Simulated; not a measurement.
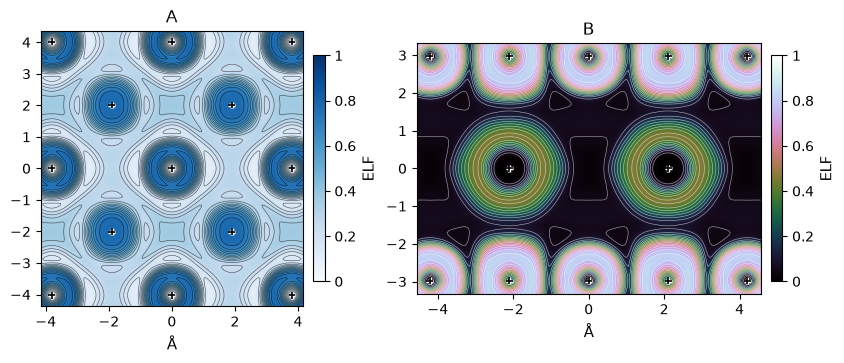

The electron localisation function of 2 systems, each on a plane through atoms (crosses mark nuclei in the plane).

The calculation used DFT PBEsol, scalar-relativistic, plane waves, PAW.

System 1: ZrPbO$_{3}$, the (110) plane of the conventional cell. Space group Pm-3m; a structure from a database of computed crystals, not necessarily the ambient phase; computed pressure about −7 GPa in this cell.

System 2: NbRh, the (110) plane of the conventional cell. Space group P4/mmm; computed without spin polarisation.

Match each panel to its system.

Panel A is system 2, NbRh: the plane holds Nb and Rh. Nb–Rh (2.77 Å): the ELF is about 0.25 at the midpoint (no localised pair shows between them). Panel B is system 1, ZrPbO$_{3}$: the plane holds Zr, Pb and O. Zr–O (2.10 Å): the ELF peaks at about 0.85 in the valence shell of O, 0.6 Å from its nucleus, and drops to about 0.20 between the two atoms: no shared electron pair shows on this line.

Of two timed runs behind this (PBEsol single point; inputs of 2 to 5 atoms), the shorter needed 7.9 s of wall time and the longer 11 s, on one thread of Arm Neoverse N1 or Intel Xeon Platinum 8488C (Sapphire Rapids). The hosts were shared, so the times are rough. The program was a development build.
